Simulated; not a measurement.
## Single-point calculation, with input and output: SnS (part 2 of 2)

Continued. System: SnS (slab, 20 atoms in the cell). Method: DFT LDA, scalar-relativistic, plane waves, PAW, no spin polarisation; cutoff 420 eV, 7×3×1 k-mesh, Gaussian smearing of 0.05 eV. The structure derives from an entry of the Crystallography Open Database.

Geometry of the input (Å; fractional positions):
```
3.9538  0.0000  0.0000
0.0000  10.9764  0.0000
0.0000  0.0000  24.2795
Sn 0.2500  0.8822  0.3089
S  0.2500  0.6460  0.3232
S  0.7500  0.3540  0.3322
Sn 0.7500  0.1178  0.3465
Sn 0.7500  0.6178  0.3951
S  0.7500  0.8540  0.4093
S  0.2500  0.1460  0.4183
Sn 0.2500  0.3822  0.4326
Sn 0.2500  0.8822  0.4812
S  0.2500  0.6460  0.4955
S  0.7500  0.3540  0.5045
Sn 0.7500  0.1178  0.5188
Sn 0.7500  0.6178  0.5674
S  0.7500  0.8540  0.5817
S  0.2500  0.1460  0.5907
Sn 0.2500  0.3822  0.6049
Sn 0.2500  0.8822  0.6535
S  0.2500  0.6460  0.6678
S  0.7500  0.3540  0.6768
Sn 0.7500  0.1178  0.6911
```

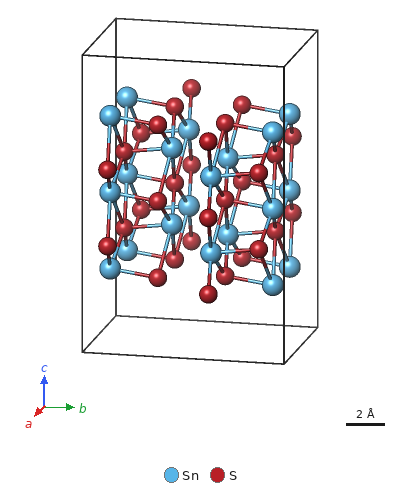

**Figure 1.** The input geometry (ball-and-stick view of the 2 × 1 repeat of the cell, with the vacuum cut short, seen slightly off an axis; bonded neighbours outside the cell are drawn too).

What the program printed, continued
```
SCF iter   1: F=—  HF=-67494.594288 eV  |F-HF|=—  |Δ(HF+E_count)|=         —  Δρ=4.92e-3  dr2=5.19e-1  ethr=1.77e-3  p=0.000 e·Å  D=1.14e-13 V/Å  ΔV_dip=-0.00 eV  dr2_dipole=8.83e-7  V_vac-E_F(+/−)=4.96/4.96 eV  ⟨swp⟩=8.0  Hψ=4098  notcnv=0  defer=5
efield: sawtooth ramp at fractional position 0.9500 (placed from the atoms, in the widest stretch of the axis that holds none; the zero of the levels goes with the place), width 0.1000; the density the first Hamiltonian is built on has a dipole p = 0.000 e·Å; the dipole correction subtracts the counter field D = 1.14e-13 V/Å, which shifts the + side's vacuum level by -0.00 eV against the − side's; the planar-averaged density in the ramp window peaks in size at 5.4e-6 e/Å³
preconditioner: auto → LDOS  [metal: Δε(μ)=0.032 eV  Ē_g=15.771 eV  σ=0.050 eV  W_gap=0.34  n_scr=166 (ndim 8)  ℏωp=16.2 eV  f_vac=0.507  D(μ)=10.94/eV (n_scr^D=38)  β→1.0]
SCF iter   2: F=—  HF=-67494.504765 eV  |F-HF|=—  |Δ(HF+E_count)|=   8.95e-2  Δρ=2.22e-3  dr2=1.00e-1  ethr=2.59e-4  p=-0.000 e·Å  D=-3.41e-6 V/Å  ΔV_dip=0.00 eV  dr2_dipole=4.23e-6  V_vac-E_F(+/−)=4.85/4.85 eV  ⟨swp⟩=3.9  Hψ=2079  notcnv=0  defer=104
SCF iter   3: F=—  HF=-67494.484918 eV  |F-HF|=—  |Δ(HF+E_count)|=   1.98e-2  Δρ=1.18e-3  dr2=5.00e-2  ethr=5.01e-5  p=0.000 e·Å  D=2.88e-6 V/Å  ΔV_dip=-0.00 eV  dr2_dipole=4.67e-8  V_vac-E_F(+/−)=4.87/4.87 eV  ⟨swp⟩=2.0  Hψ=1712  notcnv=0  defer=104
SCF iter   4: F=—  HF=-67494.479030 eV  |F-HF|=—  |Δ(HF+E_count)|=   5.89e-3  Δρ=6.38e-4  dr2=1.33e-2  ethr=2.50e-5  p=0.000 e·Å  D=1.94e-6 V/Å  ΔV_dip=-0.00 eV  dr2_dipole=1.41e-9  V_vac-E_F(+/−)=4.85/4.85 eV  ⟨swp⟩=2.0  Hψ=1075  notcnv=0  defer=104
SCF iter   5: F=—  HF=-67494.477537 eV  |F-HF|=—  |Δ(HF+E_count)|=   1.49e-3  Δρ=3.22e-4  dr2=5.43e-3  ethr=6.63e-6  p=0.000 e·Å  D=7.73e-7 V/Å  ΔV_dip=-0.00 eV  dr2_dipole=6.76e-9  V_vac-E_F(+/−)=4.86/4.86 eV  ⟨swp⟩=2.0  Hψ=1639  notcnv=0  defer=104
SCF iter   6: F=—  HF=-67494.476818 eV  |F-HF|=—  |Δ(HF+E_count)|=   7.19e-4  Δρ=1.17e-4  dr2=7.62e-4  ethr=2.72e-6  p=0.000 e·Å  D=2.83e-7 V/Å  ΔV_dip=-0.00 eV  dr2_dipole=1.34e-8  V_vac-E_F(+/−)=4.85/4.85 eV  ⟨swp⟩=2.0  Hψ=1037  notcnv=0  defer=104
SCF iter   7: F=—  HF=-67494.476756 eV  |F-HF|=—  |Δ(HF+E_count)|=   6.25e-5  Δρ=5.59e-5  dr2=1.46e-4  ethr=3.81e-7  p=-0.000 e·Å  D=-1.56e-7 V/Å  ΔV_dip=0.00 eV  dr2_dipole=5.92e-10  V_vac-E_F(+/−)=4.86/4.86 eV  ⟨swp⟩=2.0  Hψ=1057  notcnv=0  defer=104
SCF iter   8: F=—  HF=-67494.476734 eV  |F-HF|=—  |Δ(HF+E_count)|=   2.22e-5  Δρ=2.43e-5  dr2=2.45e-5  ethr=7.30e-8  p=-0.000 e·Å  D=-3.43e-7 V/Å  ΔV_dip=0.00 eV  dr2_dipole=2.75e-10  V_vac-E_F(+/−)=4.86/4.86 eV  ⟨swp⟩=2.0  Hψ=1540  notcnv=0  defer=104
SCF iter   9: F=—  HF=-67494.476876 eV  |F-HF|=—  |Δ(HF+E_count)|=   1.42e-4  Δρ=8.42e-6  dr2=2.26e-6  ethr=1.23e-8  p=-0.000 e·Å  D=-1.14e-7 V/Å  ΔV_dip=0.00 eV  dr2_dipole=2.08e-10  V_vac-E_F(+/−)=4.86/4.86 eV  ⟨swp⟩=2.0  Hψ=1635  notcnv=0  defer=104
SCF iter  10: F=—  HF=-67494.476876 eV  |F-HF|=—  |Δ(HF+E_count)|=   4.64e-8  Δρ=3.56e-6  dr2=4.00e-7  ethr=1.13e-9  p=-0.000 e·Å  D=-5.50e-8 V/Å  ΔV_dip=0.00 eV  dr2_dipole=5.28e-11  V_vac-E_F(+/−)=4.86/4.86 eV  ⟨swp⟩=2.0  Hψ=1577  notcnv=0  defer=104
SCF iter  11: F=-67494.476876 eV  HF=-67494.476876 eV  |F-HF|=6.40e-9  |Δ(HF+E_count)|=   1.40e-8  Δρ=1.17e-6  dr2=3.11e-8  ethr=5.00e-11  p=-0.000 e·Å  D=-8.92e-9 V/Å  ΔV_dip=0.00 eV  dr2_dipole=3.10e-12  V_vac-E_F(+/−)=4.86/4.86 eV  ⟨swp⟩=20.9  Hψ=8161  notcnv=0
SCF 1 converged in 11 iterations: F = -67494.476876 eV  dr2 = 3.11e-8
  greatest PAW one-centre occupation: 0.993 electrons in one spin orbital (limit 2), on the Sn atom at site 7 (counted from 0), in its partial waves of l = 2
WARN: The output density's exchange-correlation potential varies sharply where the density is thin. Do not read a vacuum level from v_tot or v_xc, or from such a field of the output density. On a cell that repeats whose density bears no net charge and no dipole along the vacuum's axis use v_es (v_loc + v_h of the components); under efield.dipole_correction with no amplitude use v_es + v_field, which holds any external_charges[].barrier, or the levels of the report's work_function block, which leave it out; under a non-zero efield.amplitude the vacuum is tilted and has no level; on a cell that repeats and bears such a dipole with no correction it is tilted too, and efield.dipole_correction with no amplitude gives each side of its ramp a level where efield: is served; in a cell that repeats whose density bears a net charge (total_charge, or a fill off its count) it is curved and has none; of a slab under crystal.periodic whose density bears no net charge use v_es, which has a level on each side, short of where the two are joined; of another it falls or rises all the way out and has none; of a slab beside external_charges read slab_vacuum_level instead, which it has where they leave it neutral. The grid or the basis barely resolves most such structure, and the values can differ between equally converged runs; as a rule a tighter scf.convergence.dr2_threshold does not remove it. Where the density itself ripples (under the LDA too) a higher basis.ecutwfc lessens it. The files hold the spikes' plane waves up to the density's cutoff. Files: v_tot_of_output_density and the like, and their columns of v_z.tsv (output.write_potential); v_xc_of_output_density and the like, and their columns of v_comp_z.tsv (output.write_potential_components). Measured: with its Gaussian average of σ = 0.25 Å subtracted twice, the exchange-correlation potential is over 0.1 eV at 74 of the grid points where the equally averaged density (valence and model cores) is under 1e-3 e/Å³, and 0.206 eV at the most among them, at an averaged density of 2.4e-5 e/Å³. The input density's (outcome.potential() and, of a run that writes arrays, v_tot and v_xc) is over 0.1 eV, so measured, at 74 points of its own thin density, 0.207 eV at the most. See output.write_potential in the manual, Limitations
SCF converged after 11 iterations
Free energy (F): -67494.476876 eV
Harris-Foulkes:  -67494.476876 eV  (|F-HF|=6.40e-9)
Internal energy: -67494.460870 eV  (E = F + TS)
E sigma→0 (E₀):  -67494.468873 eV
Entropy (-TS):   -0.016006 eV (-0.800 meV/atom)
Fermi energy:    1.026456 eV
Dipole field:    D = 0.000001 V/Å  (p = 0.000006 e·Å, saw-weighted, corrected)
Work function:   Φ+ = 4.8566 eV   Φ− = 4.8566 eV
Levels:          The Fermi level and band energies are counted from a zero that moves with the ramp; work functions are not
--- Per-component energies (eV) ---
  E_band       = -2466.075244
  E_kinetic    = 2926.071473
  E_local      = -120874.806472  (includes V_loc(G=0)·N_el)
  E_nonlocal   = 14.130722
  E_hartree    = 60448.202194
  E_xc         = -4749.410959
  E_vxc        = -1856.978724  (∫ρ·V_xc dr)
  E_paw        = -45615.110456  (= ΣΔE_a)
  E_vpaw       = -3570.887930  (= ΣTr[D̂ρ^β])
  E_aug_tail   = 0.000010  (compensation charges beyond the density's cutoff)
  E_efield     = 0.000000  (sawtooth field / dipole correction)
  E_vefield    = 0.000000  (∫n·V_field dr)
  E_ewald      = 40350.681661
  E_core_change = 5.780958  (= ΣΔE_core)
  E_smearing   = -0.016006  (= −TS)
  E_closure    = 0.000000  (closes the sum)
  Σ components = -67494.476876   (vs F -67494.476876, Δ=0.00e0)
--- Forces (eV/Å), atoms counted from 1 ---
  atom   1  Sn     0.00000000    -1.19804853     0.95440987
  atom   2  S      0.00000000     0.88039125     0.00849965
  atom   3  S      0.00000000    -1.00063100     0.99334416
  atom   4  Sn     0.00000000     1.79712909     0.25412742
  atom   5  Sn     0.00000000    -0.48666223    -0.40979016
  atom   6  S      0.00000000     0.59392218    -0.79423766
  atom   7  S      0.00000000    -0.63938110     0.06909748
  atom   8  Sn     0.00000000     0.07603635    -1.38358980
  atom   9  Sn     0.00000000    -0.22699839     0.40444105
  atom  10  S      0.00000000     0.41614264    -0.40395045
  atom  11  S      0.00000000    -0.41614314     0.40395233
  atom  12  Sn     0.00000000     0.22699949    -0.40444170
  atom  13  Sn     0.00000000    -0.07603399     1.38359009
  atom  14  S      0.00000000     0.63937958    -0.06909802
  atom  15  S      0.00000000    -0.59392176     0.79423828
  atom  16  Sn     0.00000000     0.48666190     0.40978946
  atom  17  Sn     0.00000000    -1.79712789    -0.25412673
  atom  18  S      0.00000000     1.00062963    -0.99334590
  atom  19  S      0.00000000    -0.88039071    -0.00850017
  atom  20  Sn     0.00000000     1.19804762    -0.95440965
  max |Σ_I F_I| component: 1.00e-6 eV/Å
--- Stress (GPa, compression-positive) ---
       -1.034645       0.000000       0.000000
        0.000000      -1.781650       0.088179
        0.000000       0.088180      -1.423219
  P = ⅓ Tr σ = -1.4132 GPa (-14.132 kbar)
--- Band table (eV; the first three rows and the last of 8) ---
  k-point 0: bands = ["-21.0241", "-21.0241", "-21.0081", "-21.0081", "-20.9382", "-20.9382", "-20.9123", "-20.9123", "-20.8979", "-20.8979", "-20.3824", "-20.3699", "-20.3677", "-20.3654", "-20.3415", "-20.3391", "-20.3347", "-20.3051", "-20.3050", "-20.3042", "-20.3041", "-20.2985", "-20.2976", "-20.2655", "-20.2164", "-20.2161", "-20.2014", "-20.2014", "-20.1847", "-20.1846", "-20.1601", "-20.1599", "-20.1229", "-20.1225", "-20.1149", "-20.1147", "-20.1141", "-20.1128", "-20.0948", "-20.0946", "-20.0063", "-20.0026", "-19.9616", "-19.9601", "-19.9520", "-19.9506", "-19.9485", "-19.9461", "-19.9453", "-19.9445", "-13.0391", "-12.7070", "-12.4165", "-12.1473", "-11.8673", "-11.5593", "-11.4858", "-11.3011", "-10.0106", "-10.0037", "-7.5144", "-7.4802", "-6.8354", "-6.4042", "-5.7903", "-5.7489", "-5.3631", "-5.1801", "-4.8786", "-4.0648", "-4.0541", "-3.7139", "-2.7629", "-2.6541", "-2.3701", "-2.2605", "-2.2448", "-1.9437", "-1.9389", "-1.6426", "-1.5793", "-1.5449", "-1.4098", "-1.3205", "-1.0892", "-1.0463", "-1.0257", "-1.0172", "-0.6826", "-0.3885", "0.0332", "0.0932", "0.2394", "0.3594", "0.4538", "0.5166", "0.6143", "0.7540", "0.9193", "0.9381", "1.8484", "1.9196", "1.9357", "2.2757", "2.3062", "2.5962", "2.7063", "2.8436", "3.3553", "3.4237", "3.4455", "3.4901", "3.8653", "3.9398", "4.0964", "4.2467", "4.2698", "4.6210", "4.8121", "5.0476"]
  k-point 1: bands = ["-21.0241", "-21.0241", "-21.0081", "-21.0081", "-20.9382", "-20.9382", "-20.9123", "-20.9123", "-20.8979", "-20.8979", "-20.3824", "-20.3699", "-20.3677", "-20.3654", "-20.3415", "-20.3391", "-20.3348", "-20.3051", "-20.3050", "-20.3042", "-20.3041", "-20.2985", "-20.2976", "-20.2656", "-20.2164", "-20.2161", "-20.2014", "-20.2014", "-20.1847", "-20.1846", "-20.1601", "-20.1600", "-20.1229", "-20.1226", "-20.1149", "-20.1147", "-20.1140", "-20.1128", "-20.0948", "-20.0946", "-20.0063", "-20.0026", "-19.9616", "-19.9601", "-19.9521", "-19.9506", "-19.9485", "-19.9461", "-19.9453", "-19.9445", "-12.9801", "-12.7867", "-12.4554", "-12.1615", "-11.7442", "-11.5535", "-11.4538", "-11.3776", "-10.0239", "-10.0072", "-7.4560", "-7.3109", "-6.8180", "-6.6034", "-6.1440", "-5.8797", "-5.5189", "-5.1721", "-4.3899", "-4.1643", "-3.7260", "-3.2339", "-2.7617", "-2.5904", "-2.3690", "-2.3506", "-2.1385", "-1.9730", "-1.8612", "-1.6703", "-1.6543", "-1.5618", "-1.3927", "-1.3614", "-1.1784", "-1.1235", "-1.0574", "-1.0174", "-0.8287", "-0.8016", "-0.3380", "-0.1488", "-0.0158", "0.0772", "0.4362", "0.5937", "0.7053", "0.7801", "0.9028", "0.9377", "1.6154", "2.0189", "2.4133", "2.5116", "2.6394", "2.9351", "2.9593", "3.1452", "3.4608", "3.6038", "3.6086", "3.7435", "3.8358", "4.0485", "4.1220", "4.2149", "4.3496", "4.4934", "4.8015", "4.8535"]
  k-point 2: bands = ["-21.0206", "-21.0206", "-21.0100", "-21.0100", "-20.9380", "-20.9380", "-20.9102", "-20.9102", "-20.8995", "-20.8995", "-20.3759", "-20.3745", "-20.3732", "-20.3606", "-20.3426", "-20.3388", "-20.3327", "-20.3102", "-20.3102", "-20.3008", "-20.2978", "-20.2977", "-20.2946", "-20.2676", "-20.2151", "-20.2149", "-20.2038", "-20.2038", "-20.1837", "-20.1836", "-20.1552", "-20.1550", "-20.1271", "-20.1267", "-20.1174", "-20.1173", "-20.1125", "-20.1111", "-20.0933", "-20.0930", "-20.0023", "-19.9984", "-19.9657", "-19.9649", "-19.9493", "-19.9493", "-19.9490", "-19.9468", "-19.9464", "-19.9440", "-12.9074", "-12.5904", "-12.3034", "-12.0506", "-11.7857", "-11.4816", "-11.4153", "-11.2718", "-9.9828", "-9.9777", "-7.3474", "-7.3461", "-6.8836", "-6.2979", "-5.7552", "-5.7406", "-5.4919", "-5.2418", "-4.8743", "-4.5812", "-4.0584", "-3.6105", "-3.0539", "-3.0081", "-2.9029", "-2.7616", "-2.5317", "-1.9904", "-1.9486", "-1.9476", "-1.8105", "-1.7685", "-1.5004", "-1.4798", "-1.3907", "-1.1805", "-1.0178", "-0.9563", "-0.6618", "-0.3847", "-0.0599", "0.2213", "0.2530", "0.2635", "0.3457", "0.3951", "0.5280", "0.5471", "0.9570", "1.0119", "1.5374", "1.5381", "2.0643", "2.3464", "2.4908", "2.6335", "2.6897", "2.8968", "2.9279", "3.1813", "3.6821", "3.7485", "3.8943", "3.9127", "4.4002", "4.4875", "4.6139", "4.7840", "4.8125", "5.0042"]
  k-point 7: bands = ["-21.0174", "-21.0174", "-21.0078", "-21.0078", "-20.9375", "-20.9375", "-20.9058", "-20.9058", "-20.9005", "-20.9005", "-20.3959", "-20.3953", "-20.3510", "-20.3503", "-20.3373", "-20.3298", "-20.3271", "-20.3269", "-20.3246", "-20.3167", "-20.2817", "-20.2765", "-20.2756", "-20.2746", "-20.2135", "-20.2135", "-20.2096", "-20.2096", "-20.1787", "-20.1787", "-20.1471", "-20.1468", "-20.1387", "-20.1385", "-20.1225", "-20.1224", "-20.1089", "-20.1085", "-20.0820", "-20.0820", "-19.9906", "-19.9873", "-19.9821", "-19.9801", "-19.9582", "-19.9578", "-19.9437", "-19.9429", "-19.9335", "-19.9333", "-12.0311", "-11.9441", "-11.6875", "-11.5980", "-11.5100", "-11.4483", "-11.1502", "-11.1475", "-9.9124", "-9.9097", "-6.9847", "-6.6879", "-6.4302", "-6.3956", "-6.2746", "-6.0719", "-6.0322", "-5.9396", "-5.7854", "-5.5790", "-3.9940", "-3.8846", "-3.5927", "-3.5285", "-2.9518", "-2.9169", "-2.8377", "-2.8064", "-2.5426", "-2.5219", "-2.3697", "-2.1683", "-2.1259", "-1.9178", "-1.6445", "-1.4928", "-1.3736", "-1.2898", "-1.0512", "-0.9079", "-0.7891", "-0.7532", "-0.6570", "-0.5595", "-0.4598", "-0.2998", "0.0551", "0.1549", "0.5331", "0.6886", "1.0119", "1.2950", "1.5840", "1.9909", "2.4130", "2.8291", "3.1808", "3.2784", "3.3387", "3.4625", "3.6492", "3.8236", "4.0361", "4.1581", "4.2799", "4.6749", "4.8348", "4.9254", "5.0049", "5.0370"]
```

Key numbers

- outcome: converged
- electrons treated: 200
- free energy: −67494.4769 eV
- work function, top face: 4.86 eV
- work function, bottom face: 4.86 eV
- Fermi energy: 1.026 eV
- gap on the k-point mesh: none (metallic)
- work function (upper face): 4.86 eV
- largest force (length of the vector): 1.815 eV/Å
- hardware: 2 threads of Intel Xeon @ 2.70GHz, 189 GiB of memory available, shared host
- wall time: 93 s (CPU time 3 min)
- peak memory: 1.9 GiB

Warnings of the run: the exchange-correlation potential is rough where the density is thin.
